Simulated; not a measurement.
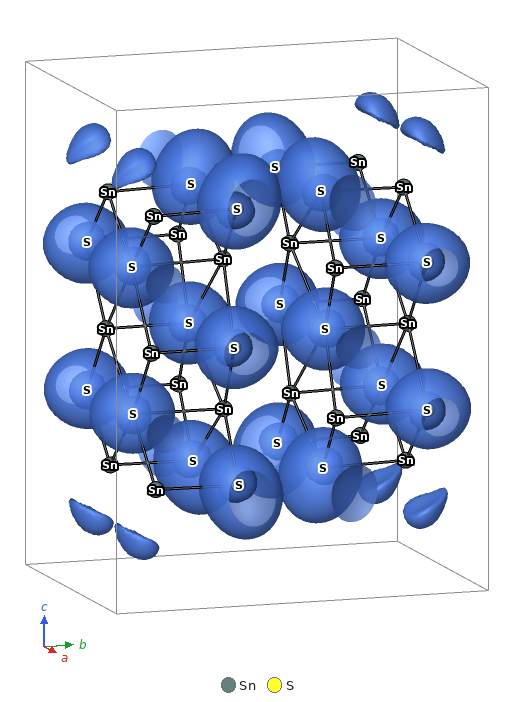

Figure. SnS (slab). Isosurface of the electron localisation function at 0.7 (blue), seen slightly off an axis. Only the valence region is drawn (cores and ρ < 0.01 e/Å³ removed). Sticks mark near contacts.

All numbers below come from an electronic-structure code, DFT LDA, scalar-relativistic, plane waves, PAW.

In a PAW calculation such maps are meaningful between the atoms, not at the nuclei.

Describe the localisation domains.

Answer. At this value the surface marks out four lobes on Sn, pointing away from the bonds (lone pairs) and ten regions wrapped around S (the valence shell of each), counted in one cell of 20 atoms. Counts are for one cell; the picture repeats the cell along the surface.

Values along some short contacts:
Sn–S (2.44 Å): the ELF peaks at about 0.85 in the valence shell of S, 0.8 Å from its nucleus, and is about 0.50 at the midpoint. Sn–S (2.67 Å): the ELF peaks at about 0.85 in the valence shell of S, 0.8 Å from its nucleus, and is about 0.45 at the midpoint.

The LDA relaxation behind this (20 atoms in its input) took 12 min of wall time on 2 threads of Intel Xeon at 2.7 GHz, with a peak memory of 1.9 GiB. Launch command: `dft run input.yaml --threads 2 --pin off --max-ram 5120MiB --backend cpu --events-out ev --progress --plain --runs-dir out`. The host was shared, and the program was a development build.
